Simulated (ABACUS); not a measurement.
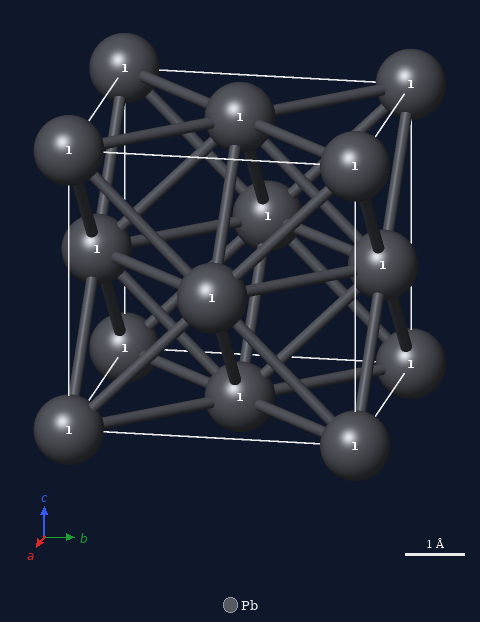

Fig. 1: The starting structure (ball-and-stick view of the cell 4 times as large as that of the calculation, set on its symmetry axes, seen at an oblique angle; atoms are numbered from 1 in the order of the input). Near neighbours in the crystal (not all of them lie inside the picture): Pb has 12 Pb at 3.50 Å.

**Geometry relaxation, with input and output: Pb (part 1 of 2)**

- system: Pb (1 atom in the cell)
- method: Kohn-Sham DFT of a periodic cell, PBEsol, SPMS ONCV 1.0 PBE, no spin polarisation (ABACUS 3.10.1)

The structure derives from an entry of the Crystallography Open Database.

Input file:
```
INPUT_PARAMETERS
suffix              Pb
calculation         cell-relax
basis_type          pw
pseudo_dir          ./
symmetry            1
dft_functional      pbesol
ecutwfc             63
pseudo_rcut         10
nspin               1
nbands              11
ks_solver           dav
smearing_method     fd
smearing_sigma      0.00367493
scf_thr             1e-08
scf_nmax            100
mixing_type         broyden
mixing_beta         0.7
cal_force           1
cal_stress          1
relax_nmax          60
force_thr_ev        0.005
relax_method        cg
out_stru            1
stress_thr          0.5
kpar                4
```

File STRU:
```
ATOMIC_SPECIES
Pb 207.2000 82_Pb_14_3.0_3.1_pbe_n_v1.0.upf

LATTICE_CONSTANT
1.8897261246

LATTICE_VECTORS
0.0000000000 2.4750200000 2.4750200000
2.4750200000 0.0000000000 2.4750200000
2.4750200000 2.4750200000 0.0000000000

ATOMIC_POSITIONS
Direct

Pb
0.0
1
0.0000000000 0.0000000000 0.0000000000 1 1 1
```

File KPT:
```
K_POINTS
0
Gamma
7 7 7 0 0 0
```

Run as:
```bash
OMP_NUM_THREADS=1 mpirun -np 4 abacus > log
```

Output:
```
ABACUS v3.10.1

               Atomic-orbital Based Ab-initio Computation at UStc

 ------------------------------------------------------------------------------------

 READING GENERAL INFORMATION
                           global_out_dir = OUT.Pb/
                           global_in_card = INPUT
                               pseudo_dir = ./
                              orbital_dir =
                                    DSIZE = 4
                                    GSIZE = 1

 READING UNITCELL INFORMATION
                                    ntype = 1
                  lattice constant (Bohr) = 1.88973
              lattice constant (Angstrom) = 1

 READING ATOM TYPE 1
                               atom label = Pb
                      L=0, number of zeta = 1
                      L=1, number of zeta = 1
                      L=2, number of zeta = 1
             number of atom for this type = 1

                        TOTAL ATOM NUMBER = 1
DIRECT COORDINATES
    atom                   x                   y                   z     mag                  vx                  vy                  vz
taud_Pb1            0.0000000000        0.0000000000        0.0000000000  0.0000        0.0000000000        0.0000000000        0.0000000000

                          Volume (Bohr^3) = 204.627
                             Volume (A^3) = 30.3225

 Lattice vectors: (Cartesian coordinate: in unit of a_0)
                   +0            +2.47502            +2.47502
             +2.47502                  +0            +2.47502
             +2.47502            +2.47502                  +0
 Reciprocal vectors: (Cartesian coordinate: in unit of 2 pi/a_0)
            -0.202019           +0.202019           +0.202019
            +0.202019           -0.202019           +0.202019
            +0.202019           +0.202019           -0.202019
 The esolver type has been set to : ksdft_pw

                PAO radial cut off (Bohr) = 10

 Read in pseudopotential file is 82_Pb_14_3.0_3.1_pbe_n_v1.0.upf
                     pseudopotential type = NC
          exchange-correlation functional = PBE
                 nonlocal core correction = 1
                        valence electrons = 14
                                     lmax = 2
                           number of zeta = 3
                     number of projectors = 6
                           L of projector = 0
                           L of projector = 0
                           L of projector = 1
                           L of projector = 1
                           L of projector = 2
                           L of projector = 2
 XC functional updated to : pbesol
          exchange-correlation functional = PBESOL
     initial pseudo atomic orbital number = 9

 SETUP THE ELECTRONS NUMBER
            electron number of element Pb = 14
      total electron number of element Pb = 14
            AUTOSET number of electrons:  = 14
                           occupied bands = 7
                                   NBANDS = 11
                                   NLOCAL = 9

%%%%%%%%%%%%%%%%%%%%%%%%%%%%%%%%%%%%%%%%%%%%%%%%%%%%%%%%%%%%%%%%%%%%%%%%%%%%%%%%%%%%%%%%%%%%%%%%%%%%%%%%%%
 Warning: the number of valence electrons in pseudopotential > 4 for Pb: [Xe] 4f14 5d10 6s2 6p2
 Pseudopotentials with additional electrons can yield (more) accurate outcomes, but may be less efficient.
 If you're confident that your chosen pseudopotential is appropriate, you can safely ignore this warning.
%%%%%%%%%%%%%%%%%%%%%%%%%%%%%%%%%%%%%%%%%%%%%%%%%%%%%%%%%%%%%%%%%%%%%%%%%%%%%%%%%%%%%%%%%%%%%%%%%%%%%%%%%%

 SETUP THE PLANE WAVE BASIS
 energy cutoff for charge/potential (unit:Ry) = 252
            fft grid for charge/potential = [ 36, 36, 36 ]
                        fft grid division = [ 1, 1, 1 ]
        big fft grid for charge/potential = [ 36, 36, 36 ]
                                     nbxx = 46656
                                     nrxx = 46656

 SETUP PLANE WAVES FOR CHARGE/POTENTIAL
                    number of plane waves = 13803
                         number of sticks = 757

 PARALLEL PW FOR CHARGE/POTENTIAL
     PROC   COLUMNS(POT)             PW
        1            757          13803
 --------------- sum -------------------
        1            757          13803
                            number of |g| = 188
                                  max |g| = 22.6912
                                  min |g| = 0

----------- Double Check Mixing Parameters Begin ------------
mixing_type: broyden
mixing_beta: 0.7
mixing_gg0: 1
mixing_gg0_min: 0.1
mixing_ndim: 8
----------- Double Check Mixing Parameters End ------------

 LATTICE VECTORS: (CARTESIAN COORDINATE: IN UNIT OF A0)
                   +0            +2.47502            +2.47502
             +2.47502                  +0            +2.47502
             +2.47502            +2.47502                  +0
                       right hand lattice = 1
                                   NORM_A = 3.50021
                                   NORM_B = 3.50021
                                   NORM_C = 3.50021
                           ALPHA (DEGREE) = 60
                           BETA  (DEGREE) = 60
                           GAMMA (DEGREE) = 60

 The lattice vectors have been changed (STRU_SIMPLE.cif)

(for optimal symmetric configuration:)
                             BRAVAIS TYPE = 3
                     BRAVAIS LATTICE NAME = 03. Cubic F (face-centered)
                                    ibrav = 3
                                    IBRAV = 3
                                  BRAVAIS = FACE CENTERED CUBIC
                       LATTICE CONSTANT A = 4.95004
Original cell was already a primitive cell.
                        ROTATION MATRICES = 48
              PURE POINT GROUP OPERATIONS = 48
                   SPACE GROUP OPERATIONS = 48
                              POINT GROUP = O_h
               POINT GROUP IN SPACE GROUP = O_h

 SETUP K-POINTS
                                    nspin = 1
                   Input type of k points = Monkhorst-Pack(Gamma)
                                   nkstot = 343
                       right hand lattice = 1
(for reciprocal lattice: )
                             BRAVAIS TYPE = 2
                     BRAVAIS LATTICE NAME = 02. Cubic I (body-centered)
                                    ibrav = 2
                       right hand lattice = 1
(for k-lattice: )
                             BRAVAIS TYPE = 2
                     BRAVAIS LATTICE NAME = 02. Cubic I (body-centered)
                                    ibrav = 2
                       right hand lattice = 1
                        ROTATION MATRICES = 48
                               nkstot_ibz = 20
K-POINTS REDUCTION ACCORDING TO SYMMETRY
     IBZ    DIRECT_X    DIRECT_Y    DIRECT_Z  WEIGHT  ibz2bz
       1  0.00000000  0.00000000  0.00000000  0.0029       0
       2  0.14285714  0.14285714  0.14285714  0.0233       1
       3  0.28571429  0.28571429  0.28571429  0.0233       2
       4  0.42857143  0.42857143  0.42857143  0.0233       3
       5  0.14285714  0.14285714  0.00000000  0.0175       8
       6  0.28571429  0.14285714  0.28571429  0.0700       9
       7  0.42857143  0.28571429  0.42857143  0.0700      10
       8 -0.42857143  0.42857143  0.42857143  0.0700      11
       9  0.42857143  0.28571429  0.28571429  0.0700      12
      10  0.28571429  0.14285714  0.14285714  0.0350      13
      11  0.28571429  0.28571429  0.00000000  0.0175      16
      12  0.42857143  0.42857143  0.14285714  0.0700      17
      13 -0.28571429  0.42857143  0.42857143  0.0700      18
      14 -0.42857143  0.28571429  0.28571429  0.0350      19
      15  0.42857143  0.42857143  0.00000000  0.0175      24
      16 -0.14285714  0.42857143  0.42857143  0.0350      25
      17  0.42857143  0.28571429  0.14285714  0.0700      66
      18 -0.42857143  0.42857143  0.28571429  0.1399      67
      19 -0.42857143  0.42857143  0.14285714  0.0700      74
      20 -0.28571429  0.42857143  0.28571429  0.0700      75

                               nkstot now = 20
[... K-POINTS DIRECT COORDINATES: 20 rows ...]

           k-point number in this process = 5
       minimum distributed K point number = 5
[... stars of the k points ...]

[... K-POINTS CARTESIAN COORDINATES: 5 rows ...]

[... K-POINTS DIRECT COORDINATES: 5 rows ...]

 SETUP PLANE WAVES FOR WAVE FUNCTIONS
     energy cutoff for wavefunc (unit:Ry) = 63
              fft grid for wave functions = [ 36, 36, 36 ]
                    number of plane waves = 2085
                         number of sticks = 211

 PARALLEL PW FOR WAVE FUNCTIONS
     PROC   COLUMNS(POT)             PW
        1            211           2085
 --------------- sum -------------------
        1            211           2085

 SETUP NONLOCAL PSEUDOPOTENTIALS IN PLANE WAVE BASIS
 Pb non-local projectors:
 projector 1 L=0
 projector 2 L=0
 projector 3 L=1
 projector 4 L=1
 projector 5 L=2
 projector 6 L=2
      TOTAL NUMBER OF NONLOCAL PROJECTORS = 18

 Init Non-Local PseudoPotential table :
 Init Non-Local-Pseudopotential done.

                                     npwx = 1759

 Make real space PAO into reciprocal space.
       max mesh points in Pseudopotential = 1001
     dq(describe PAO in reciprocal space) = 0.01
                                    max q = 1595

 number of pseudo atomic orbitals for Pb is 3
WARNING: norm of atomic wavefunction # 3 of atomic type Pb is 0.999464, renormalized

 -------------------------------------------
 STEP OF RELAXATION : 1
 -------------------------------------------
                                 init_chg = atomic

 PW ALGORITHM --------------- ION=   1  ELEC=   1--------------------------------
 Notice: Threshold on eigenvalues was too large.
 hsover_error=0.14 > DRHO=0.00407071
 Origin diag ethr = 0.01
 New diag ethr = 2.90765e-05

 Density error is 0.00418469764998
                          Error Threshold = 2.90764922075e-05
----------------------------------------------------------
     Energy           Rydberg                 eV
----------------------------------------------------------
 E_KohnSham     -125.4946243841      -1707.4419599940
 E_Harris       -125.8906655993      -1712.8303771631
 E_Fermi        0.9302845700         12.6571709128
----------------------------------------------------------

 PW ALGORITHM --------------- ION=   1  ELEC=   2--------------------------------

 Density error is 7.18339344178e-05
                          Error Threshold = 2.98906974999e-05
----------------------------------------------------------
     Energy           Rydberg                 eV
----------------------------------------------------------
 E_KohnSham     -125.4953695883      -1707.4520990165
 E_Harris       -125.5185033879      -1707.7668505076
 E_Fermi        0.9245173802         12.5787042711
----------------------------------------------------------

 PW ALGORITHM --------------- ION=   1  ELEC=   3--------------------------------

 Density error is 7.63996411451e-06
                          Error Threshold = 5.13099531556e-07
----------------------------------------------------------
     Energy           Rydberg                 eV
----------------------------------------------------------
 E_KohnSham     -125.4953761162      -1707.4521878328
 E_Harris       -125.5015348599      -1707.5359818397
 E_Fermi        0.9239483506         12.5709622264
----------------------------------------------------------

 PW ALGORITHM --------------- ION=   1  ELEC=   4--------------------------------

 Density error is 5.03740316134e-08
                          Error Threshold = 5.45711722465e-08
----------------------------------------------------------
     Energy           Rydberg                 eV
----------------------------------------------------------
 E_KohnSham     -125.4953763801      -1707.4521914239
 E_Harris       -125.4960679092      -1707.4616001594
 E_Fermi        0.9237098230         12.5677168909
----------------------------------------------------------

 PW ALGORITHM --------------- ION=   1  ELEC=   5--------------------------------

 Density error is 8.53042361301e-09
                          Error Threshold = 3.59814511524e-10
----------------------------------------------------------
     Energy           Rydberg                 eV
----------------------------------------------------------
 E_KohnSham     -125.4953764040      -1707.4521917495
 E_KS(sigma->0) -125.4952528857      -1707.4505111959
 E_Harris       -125.4955301472      -1707.4542835329
 E_band         -0.8538898411        -11.6177673029
 E_one_elec     -15.9594017090       -217.1387999131
 E_Hartree      17.6166764497        239.6871795377
 E_xc           -31.0852840656       -422.9369872404
 E_Ewald        -96.0671200424       -1307.0602230265
 E_entropy(-TS) -0.0002470367        -0.0033611072
 E_descf        0.0000000000         0.0000000000
 E_exx          0.0000000000         0.0000000000
 E_Fermi        0.9237074735         12.5676849245
----------------------------------------------------------

 charge density convergence is achieved
 final etot is -1707.4521917 eV
 EFERMI = 12.567684924 eV

 STATE ENERGY(eV) AND OCCUPATIONS    NSPIN == 1
[... levels at 5 further k points ...]

------------------------------------------------------------------------------------------
 TOTAL-FORCE (eV/Angstrom)
------------------------------------------------------------------------------------------
                       Pb1         0.0000000000         0.0000000000         0.0000000000
```
